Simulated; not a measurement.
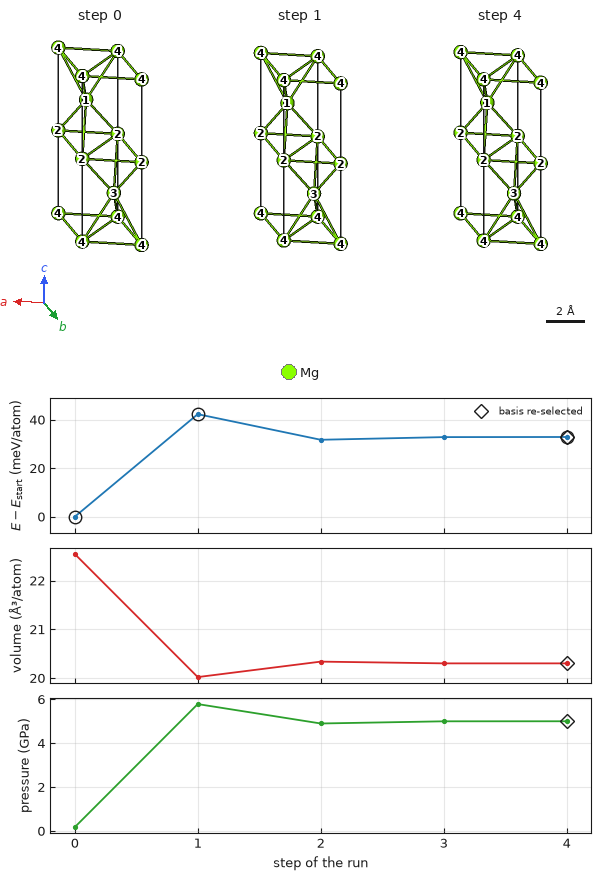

Frames of a relaxation of a crystal of Mg (set up in P6_3/mmc), marked on the history of the run. The picture is a ball-and-stick view of the cell of the calculation, seen from a free direction.

The run lets cell and atoms move.

These are results of Kohn-Sham DFT of a periodic cell, PBEsol, built-in PAW, not measurements.

Input file:
```yaml
crystal:
  lattice:
    - [3.1768261656, 0.0, 0.0]
    - [-1.5884130828, 2.7512121628, 0.0]
    - [0.0, 0.0, 10.31886201]
  atoms:
    - { symbol: Mg, position: [0.6666666667, 0.3333333333, 0.75] }
    - { symbol: Mg, position: [0.0, 0.0, 0.5] }
    - { symbol: Mg, position: [0.3333333333, 0.6666666667, 0.25] }
    - { symbol: Mg, position: [0.0, 0.0, 0.0] }
hamiltonian:
  xc: pbesol
  pseudopotentials: { kind: paw }
kpoints:
  mp_grid: { grid: [10, 10, 3] }
scf:
  occupations: { method: fermi_dirac, width: 0.05 }
output:
  forces: true
  stress: true
  eigenvalues: true
relax:
  f_tol: 0.01
  max_steps: 40
  cell: { stress_tol: 0.05, p_target: 5.0 }
```

Run as
```bash
dft run input.yaml --threads 2 --pin off --max-ram 5632MiB --backend cpu --events-out ev --progress --plain --runs-dir out
```

> Describe the path.

No atom moves by more than 0.005 Å relative to the cell. The volume changes by −10.0 %, with a = b 3.177 → 3.055 Å (−3.8 %), c 10.319 → 10.046 Å (−2.6 %). Some distances before and after: Mg1–Mg1 3.177 → 3.055 Å, Mg1–Mg2 3.165 → 3.069 Å. The space group stays P6_3/mmc (No. 194). The energy rises by 32.9 meV per atom in 3 accepted moves (4 points after the start). With the target pressure of 5 GPa, the enthalpy E + pV changes by −37.2 meV per atom. All forces vanish by symmetry, so only the cell relaxes. The pressure goes from 0.18 to 5.00 GPa. At 1 point the geometry stayed and the basis and grid were re-selected for the new cell (energy shift of less than 0.05 meV per atom at most each time). The run took 2.1 s on 2 threads of AMD EPYC 9R45 96-Core Processor (Zen 5), with other jobs on the host, peak memory 0.4 GiB. Energy changes below include the shifts from bases selected anew. From step 0 to 1: volume −11.2 %, energy +42.3 meV per atom. From step 1 to 4: volume +1.4 %, energy −9.4 meV per atom.
